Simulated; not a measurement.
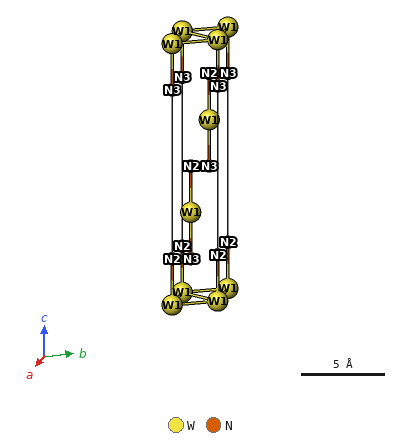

**Figure 1.** The structure (ball-and-stick view of the cell 3 times as large as that of the calculation, set on its symmetry axes, seen slightly off an axis; atoms are numbered from 1 in the order of the input).

Run report: WN$_{2}$, single-point calculation

The run: single-point calculation of WN$_{2}$ (3 atoms in the cell). Method and program: DFT PBE+D3(BJ), scalar-relativistic, plane waves, PAW, PAW set soft_1, no spin polarisation.

The structure derives from an entry of the Crystallography Open Database. Figures and captions count atoms from 1; the log counts them from 0 in places.

**The program's output**
```
basis.fft_grid_basis auto: the FFT boxes are laid along the combinations [[1, 0, -1], [0, 1, -1], [0, 0, 1]] of the cell's own vectors, 2.890, 2.890 and 5.716 Å long. The dense box has 20×20×40 points. Along the cell's own vectors, as sized, it would have 40×40×40, 4.00 times as many. Of the 12 symmetry operations that the crystal satisfies within crystal.symmetry.tolerance (time reversal apart; of a slab, those that keep its plane) the dense box along the cell's own vectors carries 12, and the one as laid loses 8 of those. basis.fft_grid_basis: typed keeps the cell's own vectors: state it where this run's energies or levels are differenced outside the engine with another run's, or held beside a run that keeps those vectors.
Engine: dft, aarch64-unknown-linux-gnu
Pseudopotentials: kind: paw
Pseudopotential: W, paw, valence charge 14, recommended cutoff 420 eV (normal), [file]
Pseudopotential: N, paw, valence charge 5, recommended cutoff 420 eV (normal), [file]
Functional definition: PBE
  parameter kappa = 0.804
  parameter beta = 0.06672455060314922
  exchange = pbe_x(kappa = kappa, mu = beta*pi^2/3)
  correlation = pbe_c(beta = beta)
Crystal: 3 atoms, lattice volume = 39.541 Å³
Basis set: ecut = 420 eV, 781 PW (Γ), FFT grids on a1−a3, a2−a3, a3, exchange–correlation on 40×40×80 points (8 copies of the dense FFT grid, shifted against one another)
Bands: 16, of which v1, the nominal top of the filled ones, is band 12 counted from 1 (11 counted from 0)
Symmetry: 12 space group operations
Space group: R-3m (ITA 166), of the structure as read, at distance tolerance 3.4e-5 Å
k-points: 85 of 729
Non-local potential: W, projectors of the file, l = 0: 3, l = 1: 2, l = 2: 2, l = 3: 1
Non-local potential: N, projectors of the file, l = 0: 2, l = 1: 2, l = 2: 1
PAW form: soft (Blöchl's): semilocal exchange-correlation on the pseudo side does not see the compensation charge
PAW one-centre angular grid: W, 590 points (default); XC on 64 Gauss nodes
PAW one-centre angular grid: N, 110 points (default); XC on 64 Gauss nodes
Initial density: superposition of atomic densities (chi_scale 0.1, normalization cell, long waves kept (reshape's long-wave potential 0.20 eV rms))
Initial wavefunctions: pseudopotential atomic-orbital guess
Functional: x = pbe(κ = 0.804, μ = 0.2195149727645171), c = pbe(β = 0.06672455060314922)
SCF iter   1: F=—  HF=-11151.082508 eV  |F-HF|=—  |Δ(HF+E_count)|=         —  Δρ=1.77e-1  dr2=5.04e1  ethr=3.10e-3  ⟨swp⟩=5.1  Hψ=6029  notcnv=0
preconditioner: auto → none  [metal: Δε(μ)=0.014 eV  Ē_g=7.515 eV  σ=0.100 eV  W_gap=0.08  n_scr=4 (ndim 8)  ℏωp=23.6 eV  f_vac=0.000  D(μ)=1.93/eV (n_scr^D=22)  sad-step TF]
SCF iter   2: F=—  HF=-11149.991117 eV  |F-HF|=—  |Δ(HF+E_count)|=    1.09e0  Δρ=1.62e-1  dr2=4.41e1  ethr=3.10e-3  ⟨swp⟩=2.0  Hψ=2352  notcnv=0
SCF iter   3: F=—  HF=-11146.329796 eV  |F-HF|=—  |Δ(HF+E_count)|=    3.66e0  Δρ=4.56e-2  dr2=3.55e-1  ethr=3.10e-3  ⟨swp⟩=3.4  Hψ=3285  notcnv=0
SCF iter   4: F=—  HF=-11146.347139 eV  |F-HF|=—  |Δ(HF+E_count)|=   1.73e-2  Δρ=1.01e-2  dr2=3.12e-2  ethr=1.48e-3  ⟨swp⟩=3.0  Hψ=3292  notcnv=0
SCF iter   5: F=—  HF=-11146.351041 eV  |F-HF|=—  |Δ(HF+E_count)|=   3.90e-3  Δρ=4.41e-3  dr2=2.76e-2  ethr=1.30e-4  ⟨swp⟩=2.4  Hψ=2595  notcnv=0
SCF iter   6: F=—  HF=-11146.349844 eV  |F-HF|=—  |Δ(HF+E_count)|=   1.20e-3  Δρ=1.03e-3  dr2=6.12e-4  ethr=1.15e-4  ⟨swp⟩=1.0  Hψ=1360  notcnv=0
SCF iter   7: F=—  HF=-11146.349825 eV  |F-HF|=—  |Δ(HF+E_count)|=   1.88e-5  Δρ=1.97e-4  dr2=7.95e-6  ethr=2.55e-6  ⟨swp⟩=1.3  Hψ=1453  notcnv=0
SCF iter   8: F=—  HF=-11146.349827 eV  |F-HF|=—  |Δ(HF+E_count)|=   2.33e-6  Δρ=1.06e-4  dr2=9.86e-6  ethr=3.31e-8  ⟨swp⟩=2.1  Hψ=2002  notcnv=0
SCF iter   9: F=—  HF=-11146.349827 eV  |F-HF|=—  |Δ(HF+E_count)|=   5.40e-7  Δρ=2.86e-5  dr2=8.78e-7  ethr=3.31e-8  ⟨swp⟩=1.0  Hψ=1360  notcnv=0
SCF iter  10: F=-11146.349827 eV  HF=-11146.349827 eV  |F-HF|=4.05e-9  |Δ(HF+E_count)|=   5.97e-8  Δρ=1.93e-6  dr2=4.46e-9  ethr=4.17e-10  ⟨swp⟩=4.3  Hψ=4415  notcnv=0
the search or the solves at the SCF's close seem to have found levels that the self-consistency loop had missed (the run counts 2). By its estimate they hold under 1e-12 electrons; where the run keeps them, the occupations were computed again with them
WARN: dispersion: an atom stands within reach of a switch of its C6 between two reference coordination numbers of its element: through that C6 alone, e_disp changes by 0.025 eV or more while the distances to its neighbours run over a stretch of 0.05 Å that contains this geometry (sites counted from 0 in the run's list of atoms or, in a supercell that it derives, in that cell's: here a list of 3) — site 0 (W): coordination number 6.251 (about 5.91 to 6.59 with every neighbour 0.05 Å farther or nearer), switch near 6.422 between the references 1.929 (weight 1.00) and 10.915 (weight 0.00), e_disp changing by some 0.14 eV. This is how the published method behaves, and the energy and the forces stay consistent. Where you compare this geometry's total energy with another's, compare their components.e_disp too, and, where the geometries are yours to choose, keep both on one side of the switch, which a site's coordination number tells: a relaxation that ends in reach of it can search the other side under relax.adjacent_minimum: search, except where no move that the cell, the constraints and the symmetry allow carries the atom there
SCF 1 converged in 10 iterations: F = -11146.349827 eV  dr2 = 4.46e-9
  greatest PAW one-centre occupation: 0.999 electrons in one spin orbital (limit 2), on the W atom at site 0 (counted from 0), in its partial waves of l = 0
```

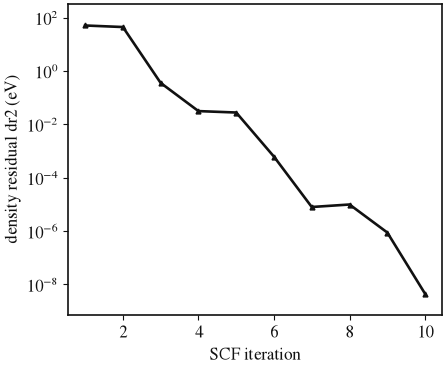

**Figure 2.** Convergence of the self-consistent field: density residual dr2 against the SCF iteration. The residual falls almost steadily, with no more than small rises.

```
SCF converged after 10 iterations
Free energy (F): -11146.349827 eV
Harris-Foulkes:  -11146.349827 eV  (|F-HF|=4.05e-9)
Internal energy: -11146.338379 eV  (E = F + TS)
E sigma→0 (E₀):  -11146.344103 eV
Entropy (-TS):   -0.011448 eV (-3.816 meV/atom)
Fermi energy:    11.690812 eV
--- Per-component energies (eV) ---
  E_band       = -201.484072
  E_kinetic    = 653.183235
  E_local      = -1166.382307  (includes V_loc(G=0)·N_el)
  E_nonlocal   = 49.448720
  E_hartree    = 415.502287
  E_xc         = -378.383535
  E_vxc        = -371.030422  (∫ρ·V_xc dr)
  E_paw        = -8829.345363  (= ΣΔE_a)
  E_vpaw       = -197.710087  (= ΣTr[D̂ρ^β])
  E_aug_tail   = 0.001479  (compensation charges beyond the density's cutoff)
  E_ewald      = -1889.484441
  E_disp       = -0.878455  (pairwise vdW)
  E_smearing   = -0.011448  (= −TS)
  E_closure    = 0.000000  (closes the sum)
  Σ components = -11146.349827   (vs F -11146.349827, Δ=0.00e0)
--- Forces (eV/Å), atoms counted from 1 ---
  atom   1  W      0.00000000     0.00000000     0.00000000
  atom   2  N      0.00000000     0.00000000     0.37841906
  atom   3  N      0.00000000    -0.00000000    -0.37841906
  max |Σ_I F_I| component: 5.55e-17 eV/Å
--- Stress (GPa, compression-positive) ---
      -23.274108       0.000000       0.000000
        0.000000     -23.274108       0.000000
        0.000000       0.000000     -21.234887
  P = ⅓ Tr σ = -22.5944 GPa (-225.944 kbar)
--- Band table (eV; the first three rows and the last of 85) ---
  k-point 0: bands = ["-62.7834", "-27.2408", "-26.3779", "-26.3779", "-8.4346", "3.5711", "5.3450", "6.5099", "6.5099", "7.3072", "10.6984", "11.4074", "11.4074", "13.6657", "14.0156", "14.0156"]
  k-point 1: bands = ["-62.7768", "-27.2290", "-26.4678", "-26.3989", "-8.2280", "3.1422", "5.1823", "5.8557", "6.2376", "8.9181", "10.8645", "11.0573", "11.8052", "12.9952", "13.3216", "13.8942"]
  k-point 2: bands = ["-62.7600", "-27.1991", "-26.6907", "-26.4517", "-7.6208", "1.3835", "5.0762", "5.6497", "7.0585", "10.0503", "10.4391", "11.2689", "11.8500", "12.6034", "12.9379", "13.6182"]
  k-point 84: bands = ["-62.7768", "-27.2295", "-26.4678", "-26.3989", "-8.1911", "2.7571", "4.5875", "6.2504", "6.9383", "8.7765", "10.9560", "11.3518", "11.7777", "13.3540", "13.6441", "13.8477"]
```

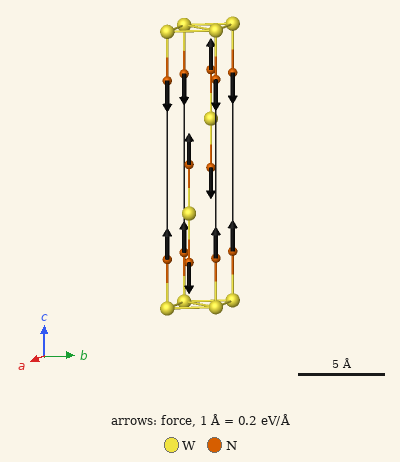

**Figure 3.** Forces on the atoms as black arrows (ball-and-stick view of the cell 3 times as large as that of the calculation, set on its symmetry axes, seen slightly off an axis). The largest act on N2, N3 (0.38 eV/Å). Atoms are counted from 1 in the order of the input and aren't labelled in the picture. The geometry is not a stationary point of this energy.

This output came from the following input.

**The input**
```yaml
crystal:
  lattice:
    - [1.4449992602, 0.8342707119, 5.46667]
    - [-1.4449992602, 0.8342707119, 5.46667]
    - [0.0, -1.6685414237, 5.46667]
  atoms:
    - { symbol: W, position: [0.0, 0.0, 0.0] }
    - { symbol: "N", position: [0.177, 0.177, 0.177] }
    - { symbol: "N", position: [0.823, 0.823, 0.823] }
basis:
  ecutwfc: 420
kpoints:
  mp_grid: { grid: [9, 9, 9] }
hamiltonian:
  xc: pbe
  pseudopotentials: { kind: paw, paw: { folder: soft_1 } }
  dispersion: d3bj
scf:
  occupations: { method: gaussian, width: 0.1 }
output:
  forces: true
  stress: true
  eigenvalues: true
```

Run as:
```bash
dft run input.yaml --threads 4 --pin off --max-ram 8192MiB --backend cpu --events-out ev --progress --plain --runs-dir out
```

**Results in brief**

```json
{"quantity": "outcome", "value": "converged"}
{"quantity": "space group (tolerance 0.01 Å)", "value": "R-3m (166)"}
{"quantity": "electrons treated", "value": "24"}
{"quantity": "free energy", "value": "−11146.3498 eV"}
{"quantity": "Fermi energy", "value": "11.691 eV"}
{"quantity": "gap on the k-point mesh", "value": "none (metallic)"}
{"quantity": "pressure", "value": "−22.59 GPa"}
{"quantity": "largest force (length of the vector)", "value": "0.378 eV/Å"}
{"quantity": "hardware", "value": "4 threads of Arm Neoverse N1, 98 GiB of memory available, shared host"}
{"quantity": "wall time", "value": "2.2 s (CPU time 7.6 s)"}
{"quantity": "peak memory", "value": "0.35 GiB"}
```

Spin–orbit coupling is left out, which matters for W. The cell is under a tension of 23 GPa at this level, so it is not at its equilibrium volume.
